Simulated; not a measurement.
Input

```
crystal:
  lattice:
    - [3.9941957288, 0.0, 0.0]
    - [-1.9970978644, 3.4590749688, 0.0]
    - [0.0, 0.0, 4.880862]
  atoms:
    - { symbol: Al, position: [0.0, 0.0, 0.0] }
    - { symbol: Al, position: [0.33333333, 0.66666667, 0.648083] }
    - { symbol: Al, position: [0.66666667, 0.33333333, 0.351917] }
    - { symbol: Ni, position: [0.33333333, 0.66666667, 0.146572] }
    - { symbol: Ni, position: [0.66666667, 0.33333333, 0.853428] }
basis:
  ecutwfc: 420
kpoints:
  mp_grid: { grid: [12, 12, 8] }
hamiltonian:
  xc: pbesol
scf:
  occupations: { method: gaussian, width: 0.1 }
output:
  forces: true
  stress: true
  eigenvalues: true
  write_density: true
  write_potential: true
  elf: true
  volumetric_format: npy
relax:
  adjacent_minimum: "off"
  f_tol: 0.005
  max_steps: 80
  cell: { stress_tol: 0.05 }
```

Launched as:

```sh
dft run input.yaml --threads 1 --pin off --max-ram 2560MiB --backend cpu --events-out ev --progress --plain --runs-dir out
```

Below, planes, directions and counts refer to the conventional cell (a = 4.00 Å, b = 4.00 Å, c = 4.86 Å, α = 90.00°, β = 90.00°, γ = 120.00°).

The fields are those of the run's last geometry, not of the input's.

Space group P-3m1; a cell that goes back to a database of computed crystals (as listed there, or changed since), not necessarily the ambient phase; computed without spin polarisation.

The calculation used DFT PBEsol, scalar-relativistic, plane waves, PAW.

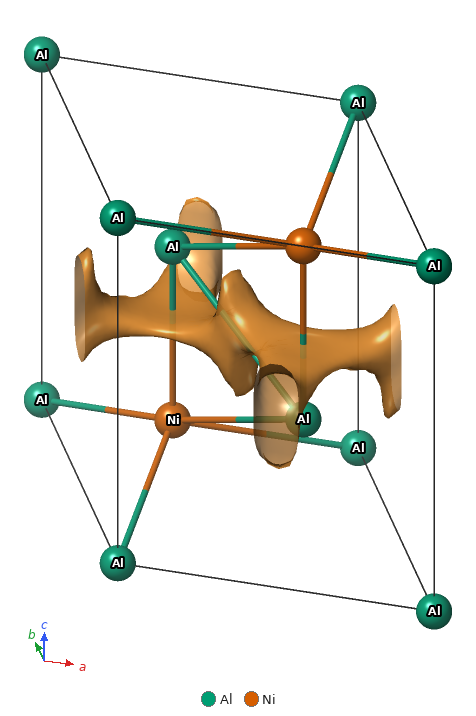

Al3Ni2. Isosurface of the ELF at 0.65 (orange), seen at an oblique angle. Only the valence region is drawn (cores and ρ < 0.01 e/Å³ removed). Sticks mark near contacts.

> Where are the electrons localised?

At this value the surface marks out sheets that run through the cell in two directions, counted in one cell of 5 atoms. Regions shared between cells count once.

Values along some short contacts:
Al–Ni (2.42 Å): the ELF is about 0.40 at the midpoint. Ni–Ni (2.71 Å): the ELF is about 0.30 at the midpoint.

> Metal or insulator at this level of theory?

It is metallic or semimetallic at this level of theory: no gap opens.

A run of the PBEsol cell relaxation behind this (5 atoms in its input) took 57 s of wall time on one thread of Arm Neoverse V2, with a peak memory of 0.47 GiB. The host was shared, so the time is rough. The program was a development build.
